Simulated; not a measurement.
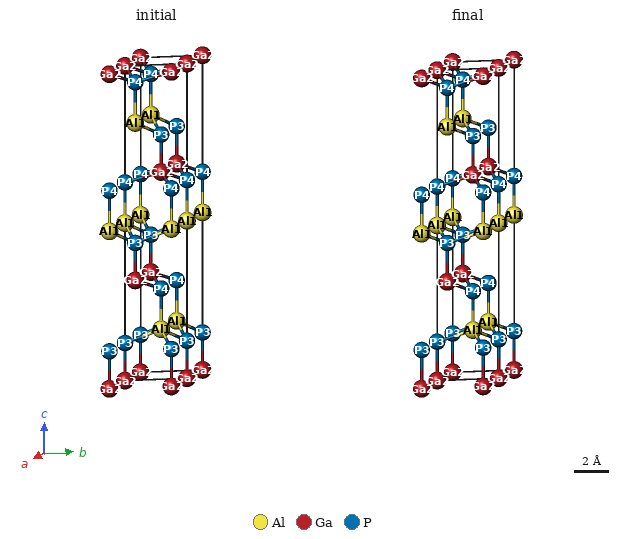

The structure of a crystal of AlGaP₂ (a generated structure, set up in R3m) (coarse preliminary run) before (left) and after (right) a relaxation, at one scale.

Style: ball-and-stick. Shown: the conventional cell (3 times the calculation's cell), repeated 2 × 1 × 1 with one cell outlined, slightly off an axis. Lengths and directions refer to the drawn axes.

Case: In → Al on all its sites, cell and atoms relaxed.

Level of theory: DFT r2SCAN, scalar-relativistic, plane waves, PAW.

The input:
```yaml
crystal:
  lattice:
    - [1.9483476595, 1.1248790457, 6.3960314932]
    - [-1.9483476595, 1.1248790457, 6.3960314932]
    - [0.0, -2.2497580914, 6.3960314932]
  atoms:
    - { symbol: Al, position: [0.5006061732, 0.5006061732, 0.5006061732] }
    - { symbol: Ga, position: [0.00023913, 0.00023913, 0.00023913] }
    - { symbol: P, position: [0.1193019153, 0.1193019153, 0.1193019153] }
    - { symbol: P, position: [0.6298517814, 0.6298517814, 0.6298517814] }
basis:
  ecutwfc: 500
kpoints:
  mp_grid: { grid: [6, 6, 6] }
hamiltonian:
  xc: r2scan
scf:
  occupations: { method: gaussian, width: 0.1 }
output:
  forces: true
  stress: true
  eigenvalues: true
relax:
  adjacent_minimum: "off"
  f_tol: 0.05
  max_steps: 60
  cell: { stress_tol: 0.5 }
```

Run as
```bash
dft run input.yaml --threads 2 --pin off --max-ram 5120MiB --backend cpu --events-out ev --progress --plain --runs-dir out
```

> What changed between the two?

After 3 accepted moves (4 points after the start) the energy has fallen by 43.7 meV per atom. Largest force component: 1.8 eV/Å at the start, 0.032 eV/Å at the end. The pressure goes from −2.17 to 0.00 GPa. At 1 point the geometry stayed and the basis and grid were re-selected for the new cell (energy shift of 0.1 meV per atom at most each time). The atom that moves furthest relative to the cell is P3 (0.11 Å along +c). By element the largest moves are P 0.11 Å, Al 0.02 Å. Ga stays in place. The drawn cell changes as follows: a = b 3.897 → 3.867 Å (−0.8 %), c 19.188 → 18.923 Å (−1.4 %); the volume changes by −2.9 %. Some distances before and after: Al1–P4 2.480 → 2.372 Å, Ga2–P3 2.285 → 2.367 Å, Al1–P3 2.431 → 2.365 Å, Ga2–P4 2.359 → 2.368 Å. Among the angles between lasting bonds that change: Al1–P3–Al1 106.6° → 109.7°, P3–Al1–P3 106.6° → 109.7°, P3–Al1–P4 112.3° → 109.3°. The space group stays R3m (No. 160). The run took 21 s on 2 threads of Oxide Virtual Turin-like Processor (Zen 5), on a shared host, peak memory 0.58 GiB.
